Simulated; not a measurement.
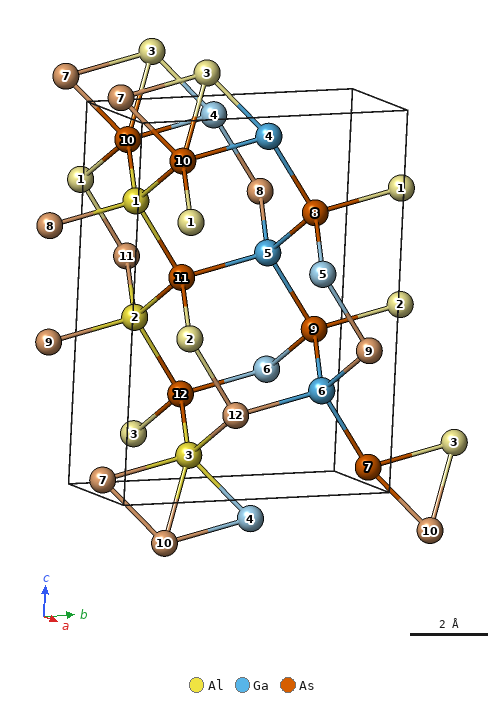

Figure 1. The input geometry (ball-and-stick view of the cell of the calculation, set on other vectors, seen slightly off an axis; neighbours outside the cell are drawn fainter; atoms are numbered from 1 in the order of the input). An atom can appear more than once, as a periodic image.

# Single-point calculation of AlGaAs$_{2}$

- system: AlGaAs$_{2}$ (P1, 12 atoms in the cell)
- method: DFT r2SCAN, scalar-relativistic, plane waves, PAW, no spin polarisation

The structure derives from a Materials Project entry. It belongs to a series of runs on one base structure; here: the crystal above the cut slid by 0.6667 of the vector 0 a1 + 1 a2 (6.948 Å). Figures and captions count atoms from 1; the log counts them from 0 in places.

## Output
```
Engine: dft, x86_64-unknown-linux-gnu
Pseudopotentials: kind: paw
Pseudopotential: Al, paw, valence charge 3, recommended cutoff 500 eV (meta_gga), Al.paw
Pseudopotential: Ga, paw, valence charge 13, recommended cutoff 500 eV (meta_gga), Ga.paw
Pseudopotential: As, paw, valence charge 15, recommended cutoff 500 eV (meta_gga), As.paw
Functional definition: r2SCAN
  parameter k0 = 0.174
  parameter k1 = 0.065
  parameter a1 = 4.9479
  exchange = r2scan_x(k0 = k0, k1 = k1, a1 = a1)
  correlation = r2scan_c
Crystal: 12 atoms, lattice volume = 273.899 Å³
Basis set: ecut = 500 eV, 6971 PW (Γ), exchange–correlation on 120×216×384 points (64 copies of the dense FFT grid, shifted against one another)
Bands: 83, of which v1, the nominal top of the filled ones, is band 69 counted from 1 (68 counted from 0)
Symmetry: 1 space group operations
Space group: P1 (ITA 1), of the structure as read, at distance tolerance 6.5e-5 Å
k-points: 43 of 84 (time reversal used)
Non-local potential: Al, projectors of the file, l = 0: 2, l = 1: 2, l = 2: 1
Non-local potential: Ga, projectors of the file, l = 0: 2, l = 1: 2, l = 2: 3, l = 3: 1
Non-local potential: As, projectors of the file, l = 0: 2, l = 1: 2, l = 2: 3, l = 3: 1
PAW form: soft (Blöchl's): semilocal exchange-correlation on the pseudo side does not see the compensation charge
PAW frozen core: Al, regenerated for the run's functional (the file was generated under x = pbe(κ = 0.804, μ = 0.2195149727645171), c = pbe(β = 0.06672455060314922))
PAW frozen core: Ga, regenerated for the run's functional (the file was generated under x = pbe(κ = 0.804, μ = 0.2195149727645171), c = pbe(β = 0.06672455060314922))
PAW frozen core: As, regenerated for the run's functional (the file was generated under x = pbe(κ = 0.804, μ = 0.2195149727645171), c = pbe(β = 0.06672455060314922))
PAW one-centre angular grid: Al, 302 points (default); XC on 160 Gauss nodes
PAW one-centre angular grid: Ga, 590 points (default); XC on 160 Gauss nodes
PAW one-centre angular grid: As, 590 points (default); XC on 160 Gauss nodes
Initial density: superposition of atomic densities (neutral atoms: chi_scale 0, normalization atom), corrected by the library's trained network
Initial wavefunctions: pseudopotential atomic-orbital guess
Functional: x = r2scan, c = r2scan; τ floored in thin density (d = 2e-4 eV/Å³)
SCF iter   1: F=—  HF=-42181.498310 eV  |F-HF|=—  |Δ(HF+E_count)|=         —  Δρ=7.56e-3  dr2=1.72e-1  dr2_τ=4.10e-2  ethr=1.77e-3  ⟨swp⟩=6.0  Hψ=13391  notcnv=0  defer=58
preconditioner: auto → LDOS  [metal: Δε(μ)=0.039 eV  Ē_g=12.962 eV  σ=0.050 eV  W_gap=0.42  n_scr=70 (ndim 8)  ℏωp=19.8 eV  f_vac=0.027  D(μ)=2.02/eV (n_scr^D=8)  β→1.0]
SCF iter   2: F=—  HF=-42181.652671 eV  |F-HF|=—  |Δ(HF+E_count)|=   1.54e-1  Δρ=5.92e-3  dr2=1.23e-1  dr2_τ=9.45e-4  ethr=1.24e-4  ⟨swp⟩=3.0  Hψ=7622  notcnv=0  defer=336
SCF iter   3: F=—  HF=-42181.577476 eV  |F-HF|=—  |Δ(HF+E_count)|=   7.52e-2  Δρ=1.87e-3  dr2=1.86e-2  dr2_τ=7.34e-5  ethr=8.89e-5  ⟨swp⟩=3.0  Hψ=6724  notcnv=0  defer=336
SCF iter   4: F=—  HF=-42181.570249 eV  |F-HF|=—  |Δ(HF+E_count)|=   7.23e-3  Δρ=4.28e-4  dr2=1.21e-3  dr2_τ=1.12e-5  ethr=1.35e-5  ⟨swp⟩=2.0  Hψ=5177  notcnv=0  defer=336
SCF iter   5: F=—  HF=-42181.569860 eV  |F-HF|=—  |Δ(HF+E_count)|=   3.89e-4  Δρ=1.34e-4  dr2=8.48e-5  dr2_τ=8.34e-7  ethr=8.77e-7  ⟨swp⟩=2.0  Hψ=6202  notcnv=0  defer=336
SCF iter   6: F=—  HF=-42181.569788 eV  |F-HF|=—  |Δ(HF+E_count)|=   7.26e-5  Δρ=6.11e-5  dr2=1.74e-5  dr2_τ=1.58e-7  ethr=6.14e-8  ⟨swp⟩=2.0  Hψ=5249  notcnv=0  defer=336
SCF iter   7: F=—  HF=-42181.569788 eV  |F-HF|=—  |Δ(HF+E_count)|=   3.87e-8  Δρ=2.50e-5  dr2=3.16e-6  dr2_τ=1.60e-8  ethr=1.26e-8  ⟨swp⟩=2.0  Hψ=4913  notcnv=0  defer=336
SCF iter   8: F=—  HF=-42181.569789 eV  |F-HF|=—  |Δ(HF+E_count)|=   1.27e-6  Δρ=8.56e-6  dr2=5.64e-7  dr2_τ=2.48e-9  ethr=2.29e-9  ⟨swp⟩=2.0  Hψ=4522  notcnv=0  defer=336
SCF iter   9: F=-42181.569789 eV  HF=-42181.569789 eV  |F-HF|=5.56e-8  |Δ(HF+E_count)|=   2.63e-8  Δρ=3.75e-6  dr2=9.48e-8  dr2_τ=5.07e-10  ethr=7.25e-11  ⟨swp⟩=13.2  Hψ=27249  notcnv=0
SCF 1 converged in 9 iterations: F = -42181.569789 eV  dr2 = 9.48e-8
  greatest PAW one-centre occupation: 0.999 electrons in one spin orbital (limit 2), on the As atom at site 9 (counted from 0), in its partial waves of l = 2
```

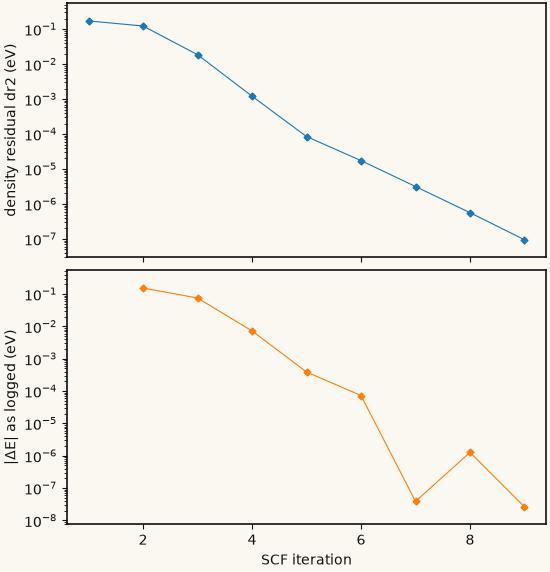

Figure 2. Convergence of the self-consistent field: density residual dr2 and size of the energy change against the SCF iteration. The residual falls at every step.

```
SCF converged after 9 iterations
Free energy (F): -42181.569789 eV
Harris-Foulkes:  -42181.569789 eV  (|F-HF|=5.56e-8)
Internal energy: -42181.566894 eV  (E = F + TS)
E sigma→0 (E₀):  -42181.568341 eV
Entropy (-TS):   -0.002895 eV (-0.241 meV/atom)
Fermi energy:    7.720031 eV
--- Per-component energies (eV) ---
  E_band       = -1872.667387
  E_kinetic    = 1038.546821
  E_local      = -19040.694601  (includes V_loc(G=0)·N_el)
  E_nonlocal   = -2712.515909
  E_hartree    = 9770.948222
  E_xc         = -744.428891
  E_vxc        = -780.420613  (∫ρ·V_xc dr)
  E_paw        = -18514.154584  (= ΣΔE_a)
  E_vpaw       = 40.873626  (= ΣTr[D̂ρ^β])
  E_aug_tail   = -0.000154  (compensation charges beyond the density's cutoff)
  E_vtau       = 39.646841  (kinetic-family band-sum trace: ∫τ·v_τ [+ j·A + Jᵃ·Aᵃ] dr)
  E_ewald      = -11968.383818
  E_core_change = -10.883980  (= ΣΔE_core)
  E_smearing   = -0.002895  (= −TS)
  E_closure    = -0.000000  (closes the sum)
  Σ components = -42181.569789   (vs F -42181.569789, Δ=0.00e0)
--- Forces (eV/Å), atoms counted from 1 ---
  atom   1  Al     0.04758548     0.05850278     0.20875860
  atom   2  Al     0.01509204     0.03983030     0.03657275
  atom   3  Al    -1.51407948    -1.96944924    -0.25785062
  atom   4  Ga     0.99404940     0.46425927    -2.30316356
  atom   5  Ga     0.05032078     0.05172331     0.09051080
  atom   6  Ga    -0.60680284     0.31149754     0.17234301
  atom   7  As     0.27576818    -1.62594347     0.64244414
  atom   8  As    -0.18722974     0.09801985     0.25879625
  atom   9  As     0.02684262     0.08752502    -0.13638138
  atom  10  As     1.18373032     2.57169724     1.48262265
  atom  11  As    -0.08423400    -0.04958022    -0.03937542
  atom  12  As    -0.20101792    -0.03804455    -0.15529077
  max |Σ_I F_I| component: 3.78e-5 eV/Å
--- Stress (GPa, compression-positive) ---
        3.283011       1.621927       0.171788
        1.621922       2.967900       0.857725
        0.171781       0.857723       2.359586
  P = ⅓ Tr σ = 2.8702 GPa (28.702 kbar)
--- Band table (eV; the first three rows and the last of 43) ---
  k-point 0: bands = ["-29.2109", "-29.1743", "-29.1466", "-29.0908", "-29.0835", "-28.7856", "-28.7798", "-28.7572", "-28.7463", "-28.7438", "-28.6283", "-28.6265", "-28.5972", "-28.5921", "-28.5854", "-28.4940", "-28.4863", "-28.4771", "-28.4645", "-28.4637", "-28.3916", "-28.3609", "-28.3528", "-28.3518", "-28.3336", "-28.3220", "-28.3196", "-28.3182", "-28.2005", "-28.1960", "-8.2478", "-8.2248", "-8.2083", "-8.1758", "-8.1708", "-8.1388", "-8.1221", "-8.1154", "-8.1070", "-8.1033", "-8.0687", "-8.0583", "-7.9966", "-7.9451", "-7.9142", "-6.5080", "-5.3776", "-4.7919", "-4.0783", "-3.8694", "-2.6212", "-0.0499", "0.4820", "0.8938", "2.1546", "2.8886", "3.1169", "3.5983", "4.4954", "4.6680", "4.9848", "5.1215", "5.3080", "5.5581", "5.8925", "6.3967", "6.6525", "7.3555", "7.6248", "8.4938", "9.5326", "9.6813", "9.7740", "9.8841", "10.2970", "10.6114", "11.0146", "11.1118", "11.5453", "11.8163", "12.2056", "12.2503", "12.4065"]
  k-point 1: bands = ["-29.2109", "-29.1743", "-29.1466", "-29.0908", "-29.0835", "-28.7856", "-28.7798", "-28.7572", "-28.7463", "-28.7438", "-28.6283", "-28.6265", "-28.5972", "-28.5921", "-28.5854", "-28.4940", "-28.4863", "-28.4771", "-28.4645", "-28.4637", "-28.3916", "-28.3609", "-28.3528", "-28.3518", "-28.3336", "-28.3220", "-28.3196", "-28.3182", "-28.2005", "-28.1960", "-8.2469", "-8.2252", "-8.2093", "-8.1759", "-8.1713", "-8.1389", "-8.1214", "-8.1155", "-8.1065", "-8.1033", "-8.0686", "-8.0582", "-7.9966", "-7.9451", "-7.9142", "-6.4804", "-5.5437", "-4.5715", "-4.0674", "-3.8942", "-2.7257", "-0.1416", "0.6238", "0.9879", "2.1231", "2.5319", "3.4635", "3.5853", "4.5185", "4.7047", "4.9848", "5.1294", "5.4147", "5.6782", "5.7953", "6.1684", "6.2461", "7.4735", "7.8034", "8.5801", "9.4741", "9.6902", "9.8131", "10.0869", "10.3339", "10.7890", "11.0082", "11.1864", "11.4618", "11.6118", "11.8325", "12.2583", "12.5582"]
  k-point 2: bands = ["-29.2109", "-29.1743", "-29.1466", "-29.0908", "-29.0835", "-28.7856", "-28.7798", "-28.7572", "-28.7463", "-28.7438", "-28.6283", "-28.6265", "-28.5972", "-28.5921", "-28.5854", "-28.4940", "-28.4863", "-28.4771", "-28.4645", "-28.4637", "-28.3916", "-28.3609", "-28.3529", "-28.3517", "-28.3336", "-28.3220", "-28.3196", "-28.3182", "-28.2005", "-28.1960", "-8.2473", "-8.2258", "-8.2091", "-8.1757", "-8.1707", "-8.1389", "-8.1211", "-8.1120", "-8.1069", "-8.1033", "-8.0687", "-8.0587", "-7.9966", "-7.9451", "-7.9139", "-6.4437", "-5.3634", "-4.6317", "-4.3609", "-3.9920", "-2.7226", "-0.0055", "0.5684", "1.2690", "2.0253", "3.1687", "3.4149", "3.9912", "4.3394", "4.6444", "4.9328", "5.0000", "5.5338", "5.6645", "5.7779", "5.9981", "6.2464", "7.0027", "7.5856", "8.5383", "9.1052", "9.2457", "9.7421", "9.9525", "10.1015", "10.6408", "10.9816", "11.2409", "11.5659", "11.7371", "11.9111", "12.1150", "12.3499"]
  k-point 42: bands = ["-29.2108", "-29.1743", "-29.1466", "-29.0904", "-29.0831", "-28.7849", "-28.7801", "-28.7571", "-28.7457", "-28.7440", "-28.6277", "-28.6265", "-28.5971", "-28.5918", "-28.5855", "-28.4937", "-28.4861", "-28.4775", "-28.4649", "-28.4625", "-28.3916", "-28.3608", "-28.3528", "-28.3517", "-28.3340", "-28.3217", "-28.3199", "-28.3169", "-28.2002", "-28.1959", "-8.2523", "-8.2486", "-8.2018", "-8.1815", "-8.1587", "-8.1430", "-8.1158", "-8.1111", "-8.1029", "-8.0973", "-8.0718", "-8.0488", "-8.0027", "-7.9438", "-7.9129", "-5.9364", "-4.1784", "-4.0753", "-3.9717", "-3.7450", "-2.5589", "0.2362", "0.4883", "0.7003", "1.3229", "1.6513", "2.3963", "2.9910", "3.5919", "3.8724", "4.0816", "4.1906", "4.3267", "4.6471", "4.9999", "5.1341", "5.5574", "6.0774", "6.8916", "7.8423", "8.2041", "9.2602", "9.6713", "10.1308", "10.3291", "10.7048", "11.1062", "11.3714", "11.7631", "11.9492", "12.2451", "12.5975", "13.2790"]
```

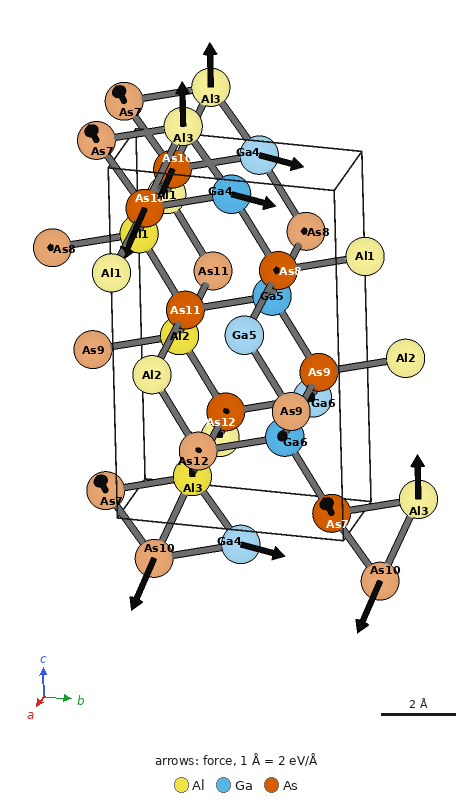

Figure 3. Forces on the atoms as black arrows (ball-and-stick view of the cell of the calculation, set on other vectors, seen slightly off an axis; neighbours outside the cell are drawn fainter; atoms are numbered from 1 in the order of the input); the smallest are left out. The largest act on As10 (3.20 eV/Å); Ga4 (2.55 eV/Å); Al3 (2.50 eV/Å); As7 (1.77 eV/Å). The geometry is not a stationary point of this energy.

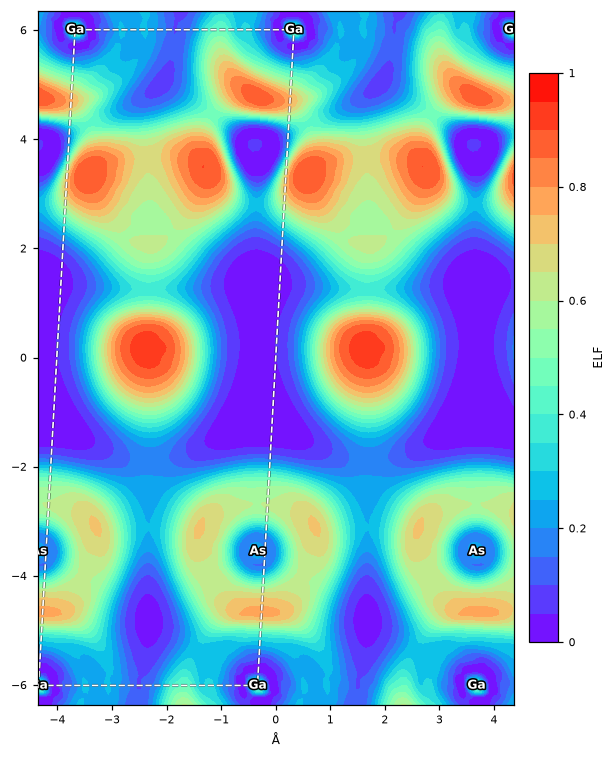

Figure 4. ELF on the (011) plane of the conventional cell. Ga–As (2.46 Å): the ELF peaks at about 0.75 between the atoms (localised, shared-pair bonding). The strong features right at Ga lie inside the PAW spheres (semicore, d or f shells) and say nothing about bonding. In a PAW calculation such maps are meaningful between the atoms, not at the nuclei.

This output came from the following input.

## Input file
```yaml
crystal:
  lattice:
    - [2.0059055884, -3.4743303943, 0.0]
    - [2.0059055884, -1.1581101314, -6.5502503473]
    - [11.3668651979, 2.7022183697, -4.3670519066]
  atoms:
    - { symbol: Al, position: [0.3329352697, -0.151834538, 0.2290838174] }
    - { symbol: Al, position: [0.6662686031, -0.3740678713, 0.5624171508] }
    - { symbol: Al, position: [0.9996019364, -0.5963012046, 0.8957504841] }
    - { symbol: Ga, position: [0.6669458582, 0.4576454232, 0.0625864645] }
    - { symbol: Ga, position: [0.0002791915, 0.2354120899, 0.3959197979] }
    - { symbol: Ga, position: [0.3336125249, 0.0131787565, 0.7292531312] }
    - { symbol: As, position: [0.1664822258, 0.0004033719, 0.9374705565] }
    - { symbol: As, position: [0.4998155592, 0.4448700386, 0.2708038898] }
    - { symbol: As, position: [0.8331488925, 0.2226367052, 0.6041372231] }
    - { symbol: As, position: [0.8336379796, 0.0548047407, 0.1042594949] }
    - { symbol: As, position: [0.1669713129, -0.1674285927, 0.4375928282] }
    - { symbol: As, position: [0.5003046463, -0.389661926, 0.7709261616] }
basis:
  ecutwfc: 500
kpoints:
  mp_grid: { grid: [7, 4, 3] }
hamiltonian:
  xc: r2scan
scf:
  occupations: { method: gaussian, width: 0.05 }
output:
  forces: true
  stress: true
  eigenvalues: true
  write_density: true
  write_potential: true
  elf: true
  volumetric_format: npy
```

Command:
```bash
dft run input.yaml --threads 2 --pin off --max-ram 5120MiB --backend cpu --events-out ev --progress --plain --runs-dir out
```

## Results in brief

- outcome: converged
- space group (tolerance 0.01 Å): P1 (1)
- electrons treated: 138
- free energy: −42181.5698 eV
- Fermi energy: 7.720 eV
- gap on the k-point mesh: none (metallic)
- pressure: 2.87 GPa
- largest force (length of the vector): 3.196 eV/Å
- hardware: 2 threads of Intel Xeon (Granite Rapids), 32 GiB of memory available, shared host
- wall time: 63 s (CPU time 2.1 min)
- peak memory: 1.7 GiB
